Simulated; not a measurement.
## Run report: Ni3Ge, band-structure calculation

System: Ni3Ge (Pm-3m, 4 atoms in the cell).
Method: DFT r2SCAN, scalar-relativistic, plane waves, PAW, no spin polarisation.

The structure derives from a Materials Project entry. Figures and captions count atoms from 1; the log counts them from 0 in places.

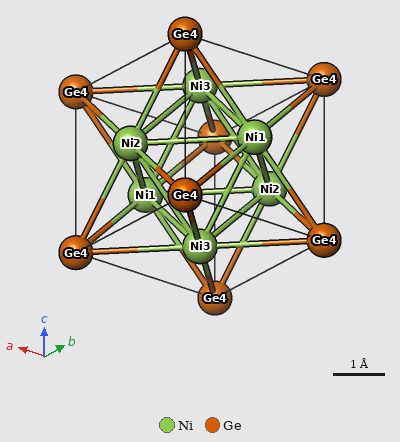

Fig. 1: The structure (ball-and-stick view of the cell of the calculation, seen at an oblique angle; atoms are numbered from 1 in the order of the input).

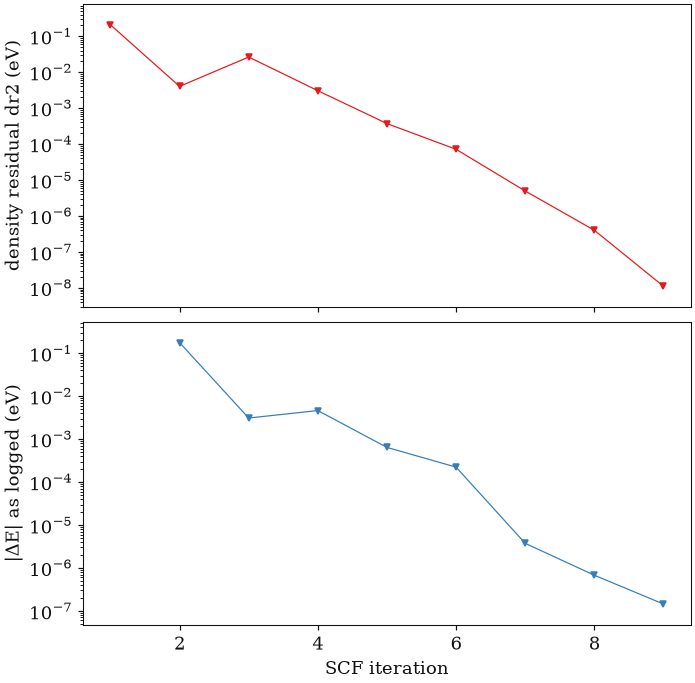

Fig. 2: Convergence of the self-consistent field: density residual dr2 and size of the energy change against the SCF iteration. The residual comes down, with one marked jump up, by a factor of about 7, at step 3.

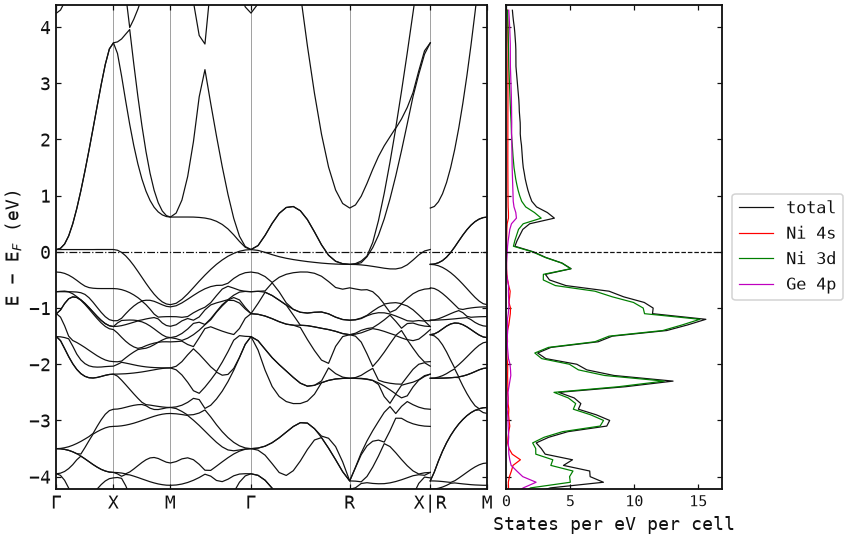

Fig. 3: Band structure along Γ–X–M–Γ–R–X|R–M and density of states (projected on Löwdin-orthogonalised atomic shells), with energies from the Fermi level. Bands cross the Fermi level: a metal at this level of theory.

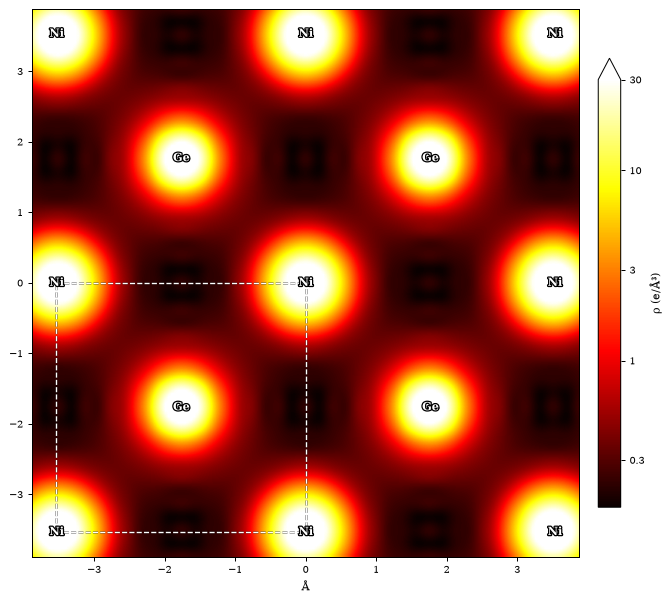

Fig. 4: Valence electron density on the (001) plane of the conventional cell. Ni–Ge (2.50 Å): ρ is about 0.36 e/Å³ halfway. Away from the nuclei the density in this plane falls to 0.17 e/Å³ at its lowest. The fields are those of the smooth PAW valence density.

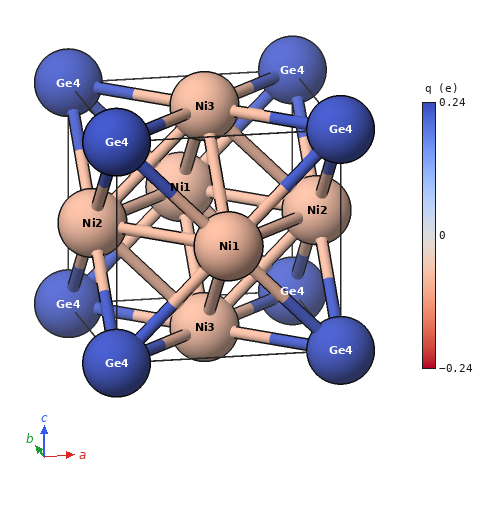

Fig. 5: Bader charges, as the colour of each atom (ball-and-stick view of the cell of the calculation, seen slightly off an axis; atoms are numbered from 1 in the order of the input). By element: Ni −0.08 and Ge +0.23 e.

The input and output of the run follow.

Input file
```yaml
crystal:
  lattice:
    - [3.5326168956, 0.0, 0.0]
    - [0.0, 3.5326168956, 0.0]
    - [0.0, 0.0, 3.5326168956]
  atoms:
    - { symbol: Ni, position: [0.5, 0.0, 0.5] }
    - { symbol: Ni, position: [0.0, 0.5, 0.5] }
    - { symbol: Ni, position: [0.5, 0.5, 0.0] }
    - { symbol: Ge, position: [0.0, 0.0, 0.0] }
basis:
  ecutwfc: 500
kpoints:
  mp_grid: { grid: [12, 12, 12] }
  band_path:
    path:
      - [[0.0, 0.0, 0.0], [0.0, 0.5, 0.0], [0.5, 0.5, 0.0], [0.0, 0.0, 0.0], [0.5, 0.5, 0.5], [0.0, 0.5, 0.0]]
      - [[0.5, 0.5, 0.5], [0.5, 0.5, 0.0]]
    npoints: 14
hamiltonian:
  xc: r2scan
scf:
  occupations: { method: gaussian, width: 0.1 }
  n_extra_bands: 10
output:
  forces: true
  stress: true
  eigenvalues: true
  populations: true
  dos: { projected: true, de: 0.02, nscf_kmesh: { grid: [18, 18, 18] } }
  bader: true
  write_density: true
  write_potential: true
  elf: true
  volumetric_format: npy
```

Launched with:
```bash
dft run input.yaml --threads 1 --pin off --max-ram 2560MiB --backend cpu --events-out ev --progress --plain --runs-dir out
```

Log
```
scf.n_extra_bands = 10 over 34 filled bands (N_el = 68.0): the run solves 44 bands
Engine: dft, x86_64-unknown-linux-gnu
Pseudopotentials: kind: paw
Pseudopotential: Ni, paw, valence charge 18, recommended cutoff 500 eV (meta_gga), Ni.paw
Pseudopotential: Ge, paw, valence charge 14, recommended cutoff 500 eV (meta_gga), Ge.paw
Functional definition: r2SCAN
  parameter k0 = 0.174
  parameter k1 = 0.065
  parameter a1 = 4.9479
  exchange = r2scan_x(k0 = k0, k1 = k1, a1 = a1)
  correlation = r2scan_c
Crystal: 4 atoms, lattice volume = 44.085 Å³
Basis set: ecut = 500 eV, 1141 PW (Γ), exchange–correlation on 108×108×108 points (64 copies of the dense FFT grid, shifted against one another)
Bands: 44, of which v1, the nominal top of the filled ones, is band 34 counted from 1 (33 counted from 0)
Symmetry: 48 space group operations
Space group: Pm-3m (ITA 221), of the structure as read, at distance tolerance 3.5e-5 Å
k-points: 84 of 1728
Non-local potential: Ni, projectors of the file, l = 0: 3, l = 1: 2, l = 2: 3, l = 3: 1
Non-local potential: Ge, projectors of the file, l = 0: 2, l = 1: 2, l = 2: 3, l = 3: 1
PAW form: soft (Blöchl's): semilocal exchange-correlation on the pseudo side does not see the compensation charge
PAW frozen core: Ni, regenerated for the run's functional (the file was generated under x = pbe(κ = 0.804, μ = 0.2195149727645171), c = pbe(β = 0.06672455060314922))
PAW frozen core: Ge, regenerated for the run's functional (the file was generated under x = pbe(κ = 0.804, μ = 0.2195149727645171), c = pbe(β = 0.06672455060314922))
PAW one-centre angular grid: Ni, 590 points (default); XC on 160 Gauss nodes
PAW one-centre angular grid: Ge, 590 points (default); XC on 160 Gauss nodes
Initial density: superposition of atomic densities (neutral atoms: chi_scale 0, normalization atom), corrected by the library's trained network
Initial wavefunctions: pseudopotential atomic-orbital guess
Functional: x = r2scan, c = r2scan; τ floored in thin density (d = 2e-4 eV/Å³)
SCF iter   1: F=—  HF=-21839.588213 eV  |F-HF|=—  |Δ(HF+E_count)|=         —  Δρ=2.57e-2  dr2=2.08e-1  dr2_τ=1.26e-1  ethr=1.77e-3  ⟨swp⟩=5.5  Hψ=13157  notcnv=0  defer=50
preconditioner: auto → Kerker (q_TF=auto, 2.933 Å⁻¹)  [metal: Δε(μ)=0.027 eV  Ē_g=16.188 eV  σ=0.100 eV  W_gap=0.15  n_scr=18 (ndim 8)  ℏωp=37.1 eV  f_vac=0.000  D(μ)=2.01/eV (n_scr^D=18)]
SCF iter   2: F=—  HF=-21839.765999 eV  |F-HF|=—  |Δ(HF+E_count)|=   1.78e-1  Δρ=5.18e-3  dr2=4.03e-3  dr2_τ=1.75e-3  ethr=3.06e-4  ⟨swp⟩=2.2  Hψ=7637  notcnv=0  defer=312
SCF iter   3: F=—  HF=-21839.762890 eV  |F-HF|=—  |Δ(HF+E_count)|=   3.11e-3  Δρ=8.63e-3  dr2=2.64e-2  dr2_τ=5.42e-5  ethr=5.93e-6  ⟨swp⟩=2.1  Hψ=6779  notcnv=0  defer=312
SCF iter   4: F=—  HF=-21839.758248 eV  |F-HF|=—  |Δ(HF+E_count)|=   4.64e-3  Δρ=4.02e-3  dr2=3.06e-3  dr2_τ=1.50e-5  ethr=5.93e-6  ⟨swp⟩=2.0  Hψ=6676  notcnv=0  defer=312
SCF iter   5: F=—  HF=-21839.758891 eV  |F-HF|=—  |Δ(HF+E_count)|=   6.43e-4  Δρ=1.40e-3  dr2=3.72e-4  dr2_τ=3.84e-6  ethr=4.50e-6  ⟨swp⟩=2.1  Hψ=4480  notcnv=0  defer=312
SCF iter   6: F=—  HF=-21839.759114 eV  |F-HF|=—  |Δ(HF+E_count)|=   2.23e-4  Δρ=4.27e-4  dr2=7.16e-5  dr2_τ=2.95e-7  ethr=5.48e-7  ⟨swp⟩=2.2  Hψ=5492  notcnv=0  defer=312
SCF iter   7: F=—  HF=-21839.759118 eV  |F-HF|=—  |Δ(HF+E_count)|=   3.74e-6  Δρ=1.15e-4  dr2=4.96e-6  dr2_τ=3.87e-8  ethr=1.05e-7  ⟨swp⟩=2.2  Hψ=4995  notcnv=0  defer=312
SCF iter   8: F=—  HF=-21839.759118 eV  |F-HF|=—  |Δ(HF+E_count)|=   6.76e-7  Δρ=3.45e-5  dr2=4.01e-7  dr2_τ=4.50e-9  ethr=7.29e-9  ⟨swp⟩=2.0  Hψ=6012  notcnv=0  defer=312
SCF iter   9: F=-21839.759119 eV  HF=-21839.759119 eV  |F-HF|=3.10e-9  |Δ(HF+E_count)|=   1.44e-7  Δρ=4.89e-6  dr2=1.11e-8  dr2_τ=7.74e-11  ethr=1.47e-10  ⟨swp⟩=14.5  Hψ=31439  notcnv=0
SCF 1 converged in 9 iterations: F = -21839.759119 eV  dr2 = 1.11e-8
  greatest PAW one-centre occupation: 1.001 electrons in one spin orbital (limit 2), on the Ni atom at site 2 (counted from 0), in its partial waves of l = 1
NSCF: frozen V_eff on 86 k-points
NSCF: frozen V_eff on 220 k-points
SCF converged after 9 iterations
Free energy (F): -21839.759119 eV
Harris-Foulkes:  -21839.759119 eV  (|F-HF|=3.10e-9)
Internal energy: -21839.748272 eV  (E = F + TS)
E sigma→0 (E₀):  -21839.753695 eV
Entropy (-TS):   -0.010846 eV (-2.712 meV/atom)
Fermi energy:    18.484017 eV
--- Per-component energies (eV) ---
  E_band       = -920.615209
  E_kinetic    = 966.625466
  E_local      = -12207.293493  (includes V_loc(G=0)·N_el)
  E_nonlocal   = 2350.921142
  E_hartree    = 5193.515565
  E_xc         = -307.614797
  E_vxc        = -422.325196  (∫ρ·V_xc dr)
  E_paw        = -6976.642095  (= ΣΔE_a)
  E_vpaw       = -2025.685436  (= ΣTr[D̂ρ^β])
  E_aug_tail   = 0.000699  (compensation charges beyond the density's cutoff)
  E_vtau       = 30.117394  (kinetic-family band-sum trace: ∫τ·v_τ [+ j·A + Jᵃ·Aᵃ] dr)
  E_ewald      = -10857.274789
  E_core_change = -1.985972  (= ΣΔE_core)
  E_smearing   = -0.010846  (= −TS)
  E_closure    = 0.000000  (closes the sum)
  Σ components = -21839.759119   (vs F -21839.759119, Δ=0.00e0)
--- Forces (eV/Å), atoms counted from 1 ---
  atom   1  Ni     0.00000000    -0.00000000    -0.00000000
  atom   2  Ni     0.00000000     0.00000000     0.00000000
  atom   3  Ni    -0.00000000    -0.00000000    -0.00000000
  atom   4  Ge    -0.00000000    -0.00000000    -0.00000000
  max |Σ_I F_I| component: 6.65e-29 eV/Å
--- Stress (GPa, compression-positive) ---
        0.000286      -0.000000       0.000000
       -0.000000       0.000286       0.000000
        0.000000       0.000000       0.000286
  P = ⅓ Tr σ = 0.0003 GPa (0.003 kbar)
--- Band table (eV; the first three rows and the last of 84) ---
  k-point 0: bands = ["-88.2723", "-88.2388", "-88.2388", "-47.2705", "-47.2705", "-47.2705", "-47.2157", "-47.2157", "-47.2157", "-47.0631", "-47.0631", "-47.0631", "-6.9142", "-6.9142", "-6.8994", "-6.8994", "-6.8994", "5.3702", "13.3825", "14.5353", "14.5353", "14.9822", "14.9822", "14.9822", "16.9765", "16.9765", "16.9765", "17.3836", "17.3836", "17.3836", "17.7749", "17.7749", "18.1253", "18.5245", "18.5245", "18.5245", "22.7334", "25.6091", "25.6091", "29.5344", "29.5344", "29.5344", "32.6947", "32.6947"]
  k-point 1: bands = ["-88.2718", "-88.2393", "-88.2388", "-47.2693", "-47.2693", "-47.2688", "-47.2161", "-47.2161", "-47.2158", "-47.0650", "-47.0639", "-47.0639", "-6.9139", "-6.9123", "-6.8994", "-6.8994", "-6.8993", "5.4527", "13.3930", "14.3782", "14.5912", "14.9641", "14.9641", "15.0031", "16.7149", "16.7149", "16.9524", "17.1089", "17.5977", "17.5977", "17.7749", "17.7830", "18.0917", "18.5246", "18.6633", "18.6633", "22.9871", "25.6039", "25.9147", "29.2612", "29.3321", "29.3321", "32.2491", "32.2491"]
  k-point 2: bands = ["-88.2703", "-88.2408", "-88.2388", "-47.2657", "-47.2657", "-47.2641", "-47.2173", "-47.2173", "-47.2161", "-47.0705", "-47.0663", "-47.0663", "-6.9130", "-6.9071", "-6.8995", "-6.8995", "-6.8990", "5.6962", "13.2596", "14.0334", "14.7528", "14.9040", "14.9040", "15.0629", "16.4231", "16.4231", "16.7072", "16.8836", "17.6803", "17.6803", "17.7058", "17.7708", "17.9952", "18.5249", "19.1589", "19.1589", "23.3697", "25.5887", "26.8199", "28.5788", "28.5788", "28.7454", "31.5422", "32.0204"]
  k-point 83: bands = ["-88.2498", "-88.2498", "-88.2498", "-47.2931", "-47.2931", "-47.2931", "-47.2229", "-47.1642", "-47.1642", "-47.1642", "-47.0327", "-47.0327", "-6.9133", "-6.9133", "-6.9133", "-6.8722", "-6.8722", "9.1238", "14.2588", "14.2588", "14.2588", "14.4083", "14.4083", "14.4083", "16.2340", "16.2340", "16.2340", "17.0105", "17.0105", "17.0105", "17.2675", "17.2675", "17.8444", "18.2615", "18.2615", "18.2615", "19.2642", "22.8850", "22.8850", "22.8850", "36.7664", "36.7664", "36.7664", "39.9479"]
--- Löwdin populations: 4 sites ---
  site symbol       q [e]
     0     Ni     17.6258
     1     Ni     17.6258
     2     Ni     17.6258
     3     Ge     14.5180
  spilling = 0.008892 (of n_electrons = 68.000000)
--- Bader charges: 4 sites ---
  site symbol  charge [e]  shift [e]
     0     Ni     -0.0752     0.0017
     1     Ni     -0.0752     0.0017
     2     Ni     -0.0752     0.0017
     3     Ge      0.2257     0.0050
  estimated error of the sums over rays = 3.4e-4 e
```

File bader_charges.tsv
```
# site	symbol	x_ang	y_ang	z_ang	partial_charge_e	electrons	volume_ang3	relative_density_drop	shared_charge_e	partial_wave_shift_e
# quadrature_error_electrons = 3.4e-4
0	Ni	1.7663	0.0000	1.7663	-0.07524	28.07524	10.60	-	-0.07524	0.00168
1	Ni	0.0000	1.7663	1.7663	-0.07524	28.07524	10.60	-	-0.07524	0.00168
2	Ni	1.7663	1.7663	0.0000	-0.07524	28.07524	10.60	-	-0.07524	0.00168
3	Ge	0.0000	0.0000	0.0000	0.22571	31.77429	12.29	-	0.22571	0.00505
```

File populations.tsv
```
# site	symbol	l	j	q
# orbitals = lowdin
# n_electrons = 68.000000
# spilling = 0.008892
0	Ni	0_3S	-	1.992221
0	Ni	0_4S	-	0.712036
0	Ni	1_3P	-	5.996277
0	Ni	2_3D	-	8.925255
1	Ni	0_3S	-	1.992221
1	Ni	0_4S	-	0.712036
1	Ni	1_3P	-	5.996277
1	Ni	2_3D	-	8.925255
2	Ni	0_3S	-	1.992221
2	Ni	0_4S	-	0.712036
2	Ni	1_3P	-	5.996277
2	Ni	2_3D	-	8.925255
3	Ge	0_4S	-	1.516570
3	Ge	1_4P	-	3.003812
3	Ge	2_3D	-	9.997583
```

Results in brief

| quantity | value |
| --- | --- |
| outcome | converged |
| space group (tolerance 0.01 Å) | Pm-3m (221) |
| electrons treated | 68 |
| free energy | −21839.7591 eV |
| Fermi energy | 18.484 eV |
| gap on the k-point mesh | none (metallic) |
| pressure | 0.00 GPa |
| largest force (length of the vector) | under 0.001 eV/Å |
| hardware | 1 thread of AMD EPYC (Zen 3), 189 GiB of memory available, shared host |
| wall time | 2.4 min |
| peak memory | 0.63 GiB |

Remarks

The run has no spin polarisation, so a magnetic state may lie lower.
